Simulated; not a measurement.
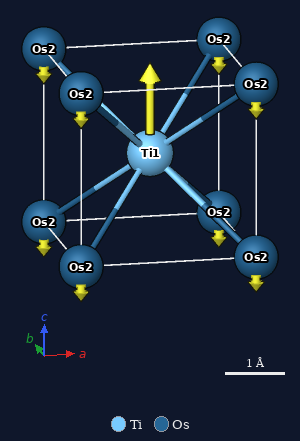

The lowest optical mode of crystalline TiOs, space group Pm-3m (No. 221), at the zone centre. Displacements are drawn as yellow arrows; their common scale and sign are arbitrary. The picture is a ball-and-stick view of the cell of the calculation, seen slightly off an axis.

All numbers below come from DFT PBEsol, scalar-relativistic, plane waves, PAW.

Input file:
```yaml
crystal:
  lattice:
    - [3.0618553586, 0.0, 0.0]
    - [0.0, 3.0618553586, 0.0]
    - [0.0, 0.0, 3.0618553586]
  atoms:
    - { symbol: Ti, position: [0.5, 0.5, 0.5] }
    - { symbol: Os, position: [0.0, 0.0, 0.0] }
basis:
  ecutwfc: 420
kpoints:
  mp_grid: { grid: [14, 14, 14] }
hamiltonian:
  xc: pbesol
scf:
  occupations: { method: fermi_dirac, width: 0.15 }
output:
  eigenvalues: true
phonons:
  method: dfpt
  eigenvectors: true
```

Run as
```bash
dft run input.yaml --threads 1 --pin off --max-ram 3072MiB --backend cpu --events-out ev --progress --plain --runs-dir out
```

The frequencies depend somewhat on the k-mesh and the smearing.

### Is the structure stable against all modes at this point?

Yes: this softest mode has a real frequency, and so have all others here. That speaks for this wave vector alone: the rest of the zone isn't judged here. This is the T₁u mode (triply degenerate; one member of the set is drawn) at 6.99 THz, the only optical level, infrared-active by symmetry. The Ti sublattice moves against the Os sublattice, along c; the kinetic energy is shared as Ti 80 %, Os 20 %. In this calculation the crystal has no gap, so free carriers would screen its infrared response.

A run of the PBEsol phonon calculation behind this needed 21 s of wall time on one thread of Intel Xeon 6975P-C (Granite Rapids), with a peak memory of 0.82 GiB. The host was shared, and the program was a development build.
